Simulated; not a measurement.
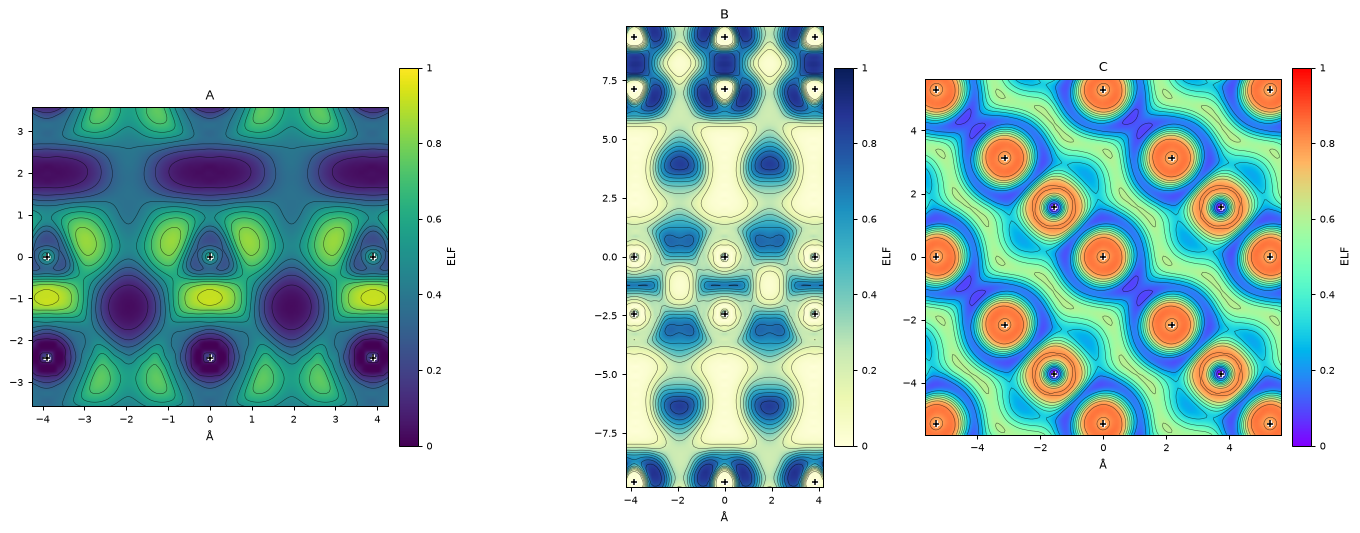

The ELF of 3 systems, each on a plane through atoms (crosses mark nuclei in the plane).

Level of theory: DFT PBEsol, scalar-relativistic, plane waves, PAW.

System 1: SiGe, the (100) plane of the conventional cell. Space group P6₃mc; a cell that goes back to a database of computed crystals (as listed there, or changed since), not necessarily the ambient phase.

```
CELL_PARAMETERS angstrom
3.90445 0.00000 0.00000
-1.95223 3.38135 0.00000
0.00000 0.00000 6.45078
ATOMIC_POSITIONS crystal
Si 0.66667 0.33333 0.87461
Si 0.33333 0.66667 0.37461
Ge 0.66667 0.33333 0.50039
Ge 0.33333 0.66667 0.00039
```

System 2: Hf2N, the (001) plane of the conventional cell. Space group P4₂/mnm; a cell that goes back to a database of computed crystals (as listed there, or changed since), not necessarily the ambient phase.

```cif
data_structure
_symmetry_space_group_name_H-M 'P 1'
_symmetry_Int_Tables_number 1
_cell_length_a 5.2955
_cell_length_b 5.2955
_cell_length_c 3.2274
_cell_angle_alpha 90.000
_cell_angle_beta 90.000
_cell_angle_gamma 90.000
_cell_volume 90.51
loop_
_atom_site_label
_atom_site_type_symbol
_atom_site_fract_x
_atom_site_fract_y
_atom_site_fract_z
_atom_site_occupancy
Hf1 Hf 0.29546 0.29546 0.00000 1
Hf2 Hf 0.70454 0.70454 0.00000 1
Hf3 Hf 0.79546 0.20454 0.50000 1
Hf4 Hf 0.20454 0.79546 0.50000 1
N1 N 0.00000 0.00000 0.00000 1
N2 N 0.50000 0.50000 0.50000 1
```

System 3: GaP (interface cell), the (100) plane of the calculation cell. 

```xyz
12
Lattice="3.8456 0.0000 0.0000 -1.9228 3.3304 0.0000 0.0000 0.0000 18.9188" Properties=species:S:1:pos:R:3 pbc="T T T"
Ga    0.0000    0.0000    0.0441
P     1.9228    1.1101    4.0371
P     0.0000    2.2202    0.8899
Ga    0.0000    2.2202    3.2018
Ga    1.9228    1.1101    6.3463
P     0.0000    0.0000    7.1733
P     0.0000    0.0000    9.3807
Ga    1.9228    1.1101   13.3521
Ga    0.0000    2.2202   10.2076
P     0.0000    2.2202   12.5169
P     1.9228    1.1101   15.6640
Ga    0.0000    0.0000   16.5099
```

Which map belongs to which system?

Panel A is system 1, SiGe: the plane holds Si and Ge. Si–Ge (2.41 Å): the ELF peaks at about 0.90 between the atoms, as expected for localised, covalent bonding. Panel B is system 3, GaP: the plane holds Ga and P. P–P (2.21 Å): the ELF peaks at about 0.90 between the atoms. Panel C is system 2, Hf2N: the plane holds Hf and N. Hf–N (2.21 Å): the ELF peaks at about 0.80 in the valence shell of N, 0.6 Å from its nucleus, and drops to about 0.15 between the two atoms; no shared electron pair shows on this line.

Wall-clock times: PBEsol single point (4 atoms), 13 s on 2 threads; PBEsol cell relaxation (2 runs, 6 to 12 atoms), 2.7 to 2.9 min each on 1 to 2 threads. They ran on Intel Xeon 6975P-C (Granite Rapids) or Intel Xeon Platinum 8259CL (Skylake/Cascade Lake). Launch command of the longest: `dft run input.yaml --threads 2 --pin off --max-ram 5120MiB --backend cpu --events-out ev --progress --plain --runs-dir out`. Each time covers all that its run computed. The hosts were shared, so the times are rough. The program was a development build.
